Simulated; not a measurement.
# Ti12H2O: geometry relaxation (part 3 of 3)

Continued. System: Ti12H2O (slab, 15 atoms in the cell). Method: DFT PBE+D3(BJ), scalar-relativistic, plane waves, PAW, no spin polarisation; cutoff 420 eV, 4×4×1 k-mesh, Gaussian smearing of 0.1 eV. The structure derives from an entry of the Crystallography Open Database. The input holds or restrains some coordinates. It belongs to a series of runs on one base structure; here: 1 H2O a cell, tilted, over a bridge Ti-Ti site.

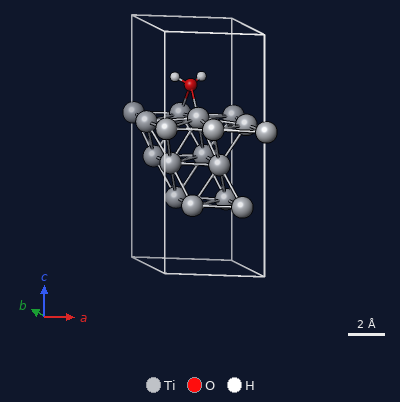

Fig. 1: The geometry at step 6 of the log (ball-and-stick view of the cell of the calculation, with the vacuum cut short, seen slightly off an axis).

Trajectory as extended XYZ, continued:
```
15
Lattice="5.7103 0.0000 0.0000 -2.8551 4.9452 0.0000 0.0000 0.0000 23.0280" Properties=species:S:1:pos:R:3:forces:R:3 step=3 energy=-30593.74721
Ti    1.4276    0.8242    8.0000   -0.0577  -0.0560  -0.1410
Ti    0.0000    3.2968    8.0000    0.1389   0.0772   0.0914
Ti    4.2827    0.8242    8.0000    0.0019  -0.0770   0.2862
Ti    2.8551    3.2968    8.0000   -0.1049   0.0620   0.1019
Ti    2.8088    1.6302   10.2246   -0.0366  -0.0161   0.0583
Ti    1.4274    4.1204   10.3185   -0.0211   0.0003   0.0950
Ti    0.0085    1.6546   10.2433    0.0061   0.0290  -0.0374
Ti   -1.4285    4.1099   10.2083   -0.0039  -0.0503  -0.1246
Ti   -1.5401    2.3968   12.4116    0.0276   0.0492   0.1009
Ti    0.0863    0.0477   12.4880    0.0824  -0.0093   0.0447
Ti    1.4314    2.4440   12.7724    0.0471  -0.0464  -0.1501
Ti    2.7764    0.0145   12.5839   -0.1057  -0.0095  -0.2106
O     0.6922    3.7334   14.4962    0.0053   1.0538   0.5695
H     0.9031    4.6638   14.8848    0.1173  -0.8377  -0.5625
H    -0.1620    3.4704   14.9151   -0.0967  -0.1690  -0.1218
15
Lattice="5.7103 0.0000 0.0000 -2.8551 4.9452 0.0000 0.0000 0.0000 23.0280" Properties=species:S:1:pos:R:3:forces:R:3 step=4 energy=-30593.80234
Ti    1.4276    0.8242    8.0000   -0.0425  -0.0356  -0.2329
Ti    0.0000    3.2968    8.0000    0.1922   0.0776  -0.0156
Ti    4.2827    0.8242    8.0000   -0.0160  -0.0830   0.2690
Ti    2.8551    3.2968    8.0000   -0.1611   0.0309  -0.0031
Ti    2.8040    1.6293   10.2193    0.0077   0.0175  -0.0641
Ti    1.4242    4.1153   10.3125    0.0247   0.0174  -0.0197
Ti    0.0076    1.6556   10.2289   -0.0135  -0.0490   0.0439
Ti   -1.4335    4.0956   10.1775   -0.0394   0.0105  -0.0250
Ti   -1.5323    2.3969   12.4116   -0.0712  -0.0070  -0.0743
Ti    0.0984    0.0394   12.4680    0.0764   0.0249  -0.0139
Ti    1.4354    2.4305   12.6954    0.0296  -0.0326   0.0291
Ti    2.7665    0.0120   12.4913    0.0086  -0.0079   0.1446
O     0.7055    3.7577   14.3800   -0.0219   0.5618   0.4222
H     1.0436    4.6387   14.7585   -0.0223  -0.4670  -0.3458
H    -0.1779    3.5844   14.8003    0.0487  -0.0592  -0.1159
15
Lattice="5.7103 0.0000 0.0000 -2.8551 4.9452 0.0000 0.0000 0.0000 23.0280" Properties=species:S:1:pos:R:3:forces:R:3 step=5 energy=-30593.81385
Ti    1.4276    0.8242    8.0000   -0.0784  -0.0281  -0.2917
Ti    0.0000    3.2968    8.0000    0.2174   0.0627  -0.0107
Ti    4.2827    0.8242    8.0000    0.0015  -0.0987   0.2732
Ti    2.8551    3.2968    8.0000   -0.1594   0.0333  -0.0110
Ti    2.7978    1.6201   10.2122   -0.0019  -0.0009   0.0070
Ti    1.4357    4.1124   10.3175   -0.0352  -0.0019   0.0161
Ti    0.0036    1.6499   10.2268    0.0106   0.0479  -0.0176
Ti   -1.4312    4.0961   10.1686    0.0437  -0.0180  -0.0028
Ti   -1.5415    2.3990   12.3877    0.0815   0.0559   0.0671
Ti    0.1406    0.0598   12.4569   -0.0847  -0.1205   0.0614
Ti    1.4394    2.4195   12.7146   -0.0069   0.1060   0.0318
Ti    2.7920    0.0113   12.5172   -0.0186  -0.0279  -0.0331
O     0.7182    3.7897   14.4222    0.0423  -0.0262  -0.1403
H     1.1349    4.6477   14.7297   -0.1141  -0.0919   0.0293
H    -0.2087    3.7015   14.7742    0.1021   0.1077   0.0258
15
Lattice="5.7103 0.0000 0.0000 -2.8551 4.9452 0.0000 0.0000 0.0000 23.0280" Properties=species:S:1:pos:R:3:forces:R:3 step=6 energy=-30593.80848 accepted=F
Ti    1.4276    0.8242    8.0000   -0.0464  -0.0083  -0.2106
Ti    0.0000    3.2968    8.0000    0.2201   0.0514  -0.0216
Ti    4.2827    0.8242    8.0000    0.0067  -0.0795   0.3064
Ti    2.8551    3.2968    8.0000   -0.1723   0.0529  -0.0057
Ti    2.8132    1.6418   10.2214    0.0044   0.0012  -0.0141
Ti    1.4248    4.1219   10.3169    0.0326  -0.0129  -0.0351
Ti    0.0162    1.6591   10.2391   -0.0188  -0.0730   0.0391
Ti   -1.4241    4.1018   10.1719   -0.0558   0.0252  -0.0016
Ti   -1.5107    2.4157   12.4239   -0.1629  -0.0596  -0.1351
Ti    0.1036    0.0190   12.4679    0.1621   0.1381  -0.0418
Ti    1.4427    2.4331   12.7176    0.0339  -0.0531  -0.0626
Ti    2.7785    0.0183   12.5058   -0.0034   0.0554   0.0145
O     0.7323    3.8500   14.3444   -0.0134  -0.0733   0.1710
H     1.1872    4.6600   14.7121    0.0494   0.0464  -0.0062
H    -0.1474    3.7380   14.7901   -0.0365  -0.0110   0.0034
15
Lattice="5.7103 0.0000 0.0000 -2.8551 4.9452 0.0000 0.0000 0.0000 23.0280" Properties=species:S:1:pos:R:3:forces:R:3 step=7 energy=-30593.82035
Ti    1.4276    0.8242    8.0000   -0.0689  -0.0216  -0.2642
Ti    0.0000    3.2968    8.0000    0.2173   0.0617  -0.0160
Ti    4.2827    0.8242    8.0000    0.0012  -0.0902   0.2793
Ti    2.8551    3.2968    8.0000   -0.1575   0.0385  -0.0051
Ti    2.8026    1.6274   10.2157   -0.0049  -0.0025  -0.0043
Ti    1.4337    4.1167   10.3157   -0.0091  -0.0007   0.0096
Ti    0.0068    1.6547   10.2302    0.0038   0.0099   0.0002
Ti   -1.4279    4.0993   10.1704    0.0111  -0.0037  -0.0029
Ti   -1.5349    2.4079   12.3984    0.0253   0.0168   0.0143
Ti    0.1333    0.0515   12.4609   -0.0284  -0.0442   0.0248
Ti    1.4391    2.4296   12.7104    0.0086   0.0308   0.0160
Ti    2.7908    0.0141   12.5157   -0.0177   0.0175  -0.0613
O     0.7246    3.8057   14.3992    0.0026  -0.0080  -0.0232
H     1.1464    4.6546   14.7155    0.0409   0.0109   0.0172
H    -0.1965    3.7492   14.7676   -0.0244  -0.0154   0.0156
15
Lattice="5.7103 0.0000 0.0000 -2.8551 4.9452 0.0000 0.0000 0.0000 23.0280" Properties=species:S:1:pos:R:3:forces:R:3 step=8 energy=-30593.82166
Ti    1.4276    0.8242    8.0000   -0.0686  -0.0188  -0.2642
Ti    0.0000    3.2968    8.0000    0.2178   0.0605  -0.0108
Ti    4.2827    0.8242    8.0000    0.0026  -0.0883   0.2847
Ti    2.8551    3.2968    8.0000   -0.1607   0.0500  -0.0103
Ti    2.8036    1.6327   10.2141    0.0063   0.0061  -0.0050
Ti    1.4320    4.1198   10.3168    0.0015  -0.0030  -0.0038
Ti    0.0088    1.6563   10.2328   -0.0042  -0.0016   0.0045
Ti   -1.4268    4.1025   10.1701   -0.0002  -0.0090  -0.0043
Ti   -1.5303    2.4138   12.4004   -0.0023   0.0060   0.0033
Ti    0.1304    0.0474   12.4634   -0.0027   0.0024   0.0007
Ti    1.4400    2.4373   12.7128    0.0092   0.0007   0.0026
Ti    2.7887    0.0245   12.5093   -0.0010  -0.0119  -0.0061
O     0.7338    3.8031   14.3944   -0.0244   0.0118   0.0134
H     1.1754    4.6394   14.7181    0.0035  -0.0048   0.0075
H    -0.1816    3.7481   14.7791    0.0233   0.0000  -0.0120
```

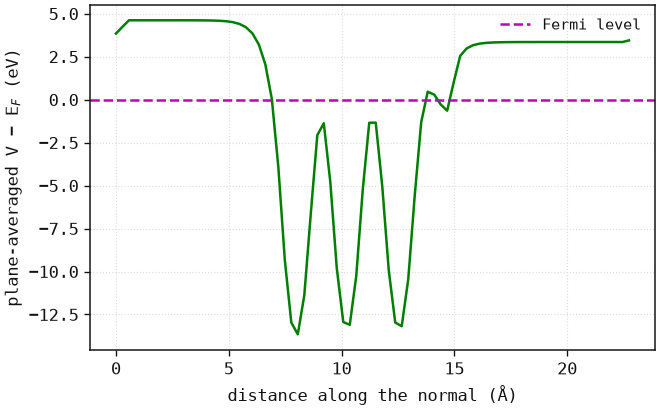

Fig. 2: Plane average of the electrostatic potential energy of an electron across the cell, from the Fermi level. The vacuum level lies 3.35 eV above the Fermi level on the upper side and 4.61 eV on the lower.

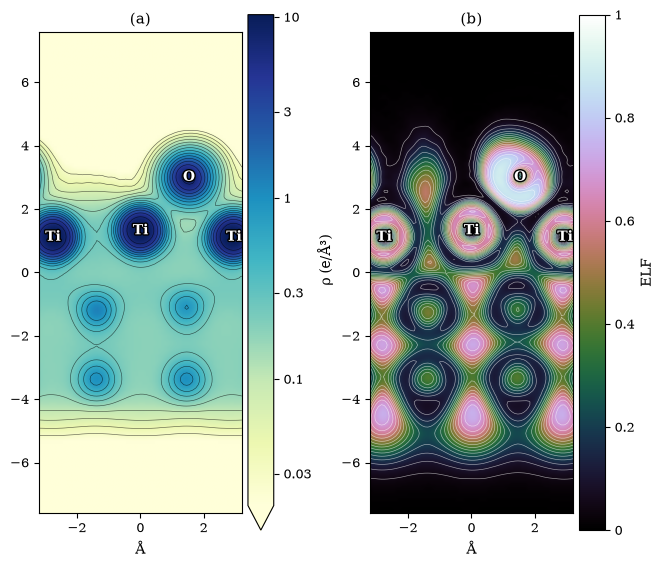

Fig. 3: (a) valence electron density; (b) ELF on the (100) plane of the calculation cell, a cut from vacuum to vacuum. The section cuts through Ti and O sites. Ti–O (2.28 Å): the density is about 0.28 e/Å³ at the midpoint; the ELF is about 0.10 at the midpoint (a polar contact without a shared pair, in a metal). Ti–O (2.36 Å): ρ at the midpoint is about 0.25 e/Å³; the ELF is about 0.10 at the midpoint (a polar contact without a shared pair, in a metal). Ti–Ti (2.77 Å): ρ at the midpoint is about 0.24 e/Å³; the ELF is about 0.25 at the midpoint (no localised pair between them). Ti–Ti (2.77 Å): ρ is about 0.24 e/Å³ halfway; the ELF is about 0.25 at the midpoint (no localised pair between them). The density dies away to nearly zero in the vacuum. The strong features right at Ti lie inside the PAW spheres (semicore, d or f shells) and say nothing about bonding. The plotted fields are those of the smooth pseudo-waves, so they aren't physical inside the PAW spheres.

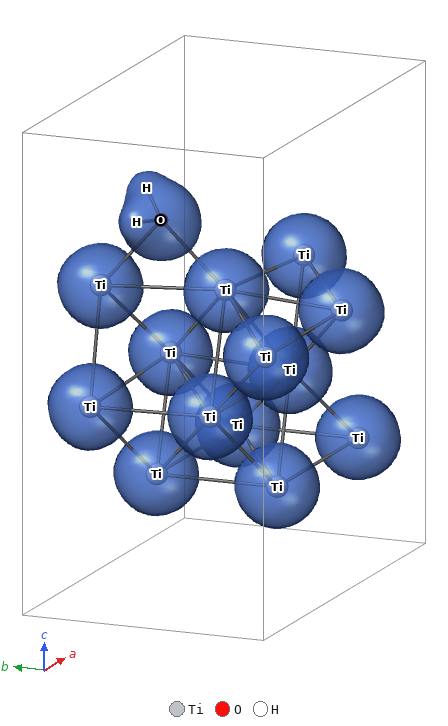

Fig. 4: Isosurface of the valence electron density at 0.4 e/Å³ (blue), seen at an oblique angle. Sticks mark near contacts. At this value the density breaks into separate islands; it holds about 75 % of the electrons treated as valence (semicore included). It is pinched off along the Ti–O (2.28 Å), Ti–Ti (2.66 Å) and Ti–O (2.36 Å) contacts. On the grid the lowest density along these lines, outside the cores, is 2 e/Å³ (O–H, 0.99 Å), 0.28 e/Å³ (Ti–O, 2.28 Å), 0.24 e/Å³ (Ti–Ti, 2.66 Å) and 0.25 e/Å³ (Ti–O, 2.36 Å).

This output came from the following input.

Input file:
```yaml
crystal:
  lattice:
    - [5.7102790045, 0.0, 0.0]
    - [-2.8551395022, 4.9452466806, 0.0]
    - [0.0, 0.0, 23.0280232833]
  atoms:
    - { symbol: Ti, position: [0.3333333333, 0.1666666667, 0.3474028101] }
    - { symbol: Ti, position: [0.3333333333, 0.6666666667, 0.3474028101] }
    - { symbol: Ti, position: [0.8333333333, 0.1666666667, 0.3474028101] }
    - { symbol: Ti, position: [0.8333333333, 0.6666666667, 0.3474028101] }
    - { symbol: Ti, position: [0.6666666667, 0.3333333333, 0.4449698247] }
    - { symbol: Ti, position: [0.6666666667, 0.8333333333, 0.4449698247] }
    - { symbol: Ti, position: [0.1666666667, 0.3333333333, 0.4449698247] }
    - { symbol: Ti, position: [0.1666666667, 0.8333333333, 0.4449698247] }
    - { symbol: Ti, position: [0.0, 0.5, 0.5423389005] }
    - { symbol: Ti, position: [0.0, 0.0, 0.5423389005] }
    - { symbol: Ti, position: [0.5, 0.5, 0.5423389005] }
    - { symbol: Ti, position: [0.5, 0.0, 0.5423389005] }
    - { symbol: O, position: [0.5, 0.75, 0.6456912365] }
    - { symbol: H, position: [0.5922809867, 0.9487695739, 0.6506113288] }
    - { symbol: H, position: [0.3162742999, 0.6837512803, 0.661567545] }
basis:
  ecutwfc: 420
kpoints:
  mp_grid: { grid: [4, 4, 1] }
hamiltonian:
  xc: pbe
  dispersion: d3bj
scf:
  occupations: { method: gaussian, width: 0.1 }
output:
  forces: true
  eigenvalues: true
  write_density: true
  write_potential: true
  elf: true
  volumetric_format: npy
relax:
  adjacent_minimum: "off"
  f_tol: 0.04
  max_steps: 100
  constraints: [{ sites: [0, 1, 2, 3] }]
efield:
  axis: 3
  dipole_correction: true
  ramp_width: 0.04
```

Launched with:
```bash
dft run input.yaml --threads 4 --pin off --max-ram 10240MiB --backend cpu --events-out ev --progress --plain --runs-dir out
```

Summary:

```tsv
quantity	value
outcome	converged under the restraints of the input
electrons treated	152
free energy	−30593.8217 eV
work function, top face	3.35 eV
work function, bottom face	4.61 eV
Fermi energy	1.937 eV
gap on the k-point mesh	none (metallic)
final volume	650.28 Å³
work function (upper face)	3.35 eV
largest force (length of the vector) at the end, held atoms and coordinates included	0.298 eV/Å
hardware	4 threads of Arm Neoverse V1, 24 GiB of memory available, shared host
wall time	3 min (CPU time 12 min)
peak memory	1.6 GiB
```

Notes:

The program warns: the exchange-correlation potential is rough where the density is thin.
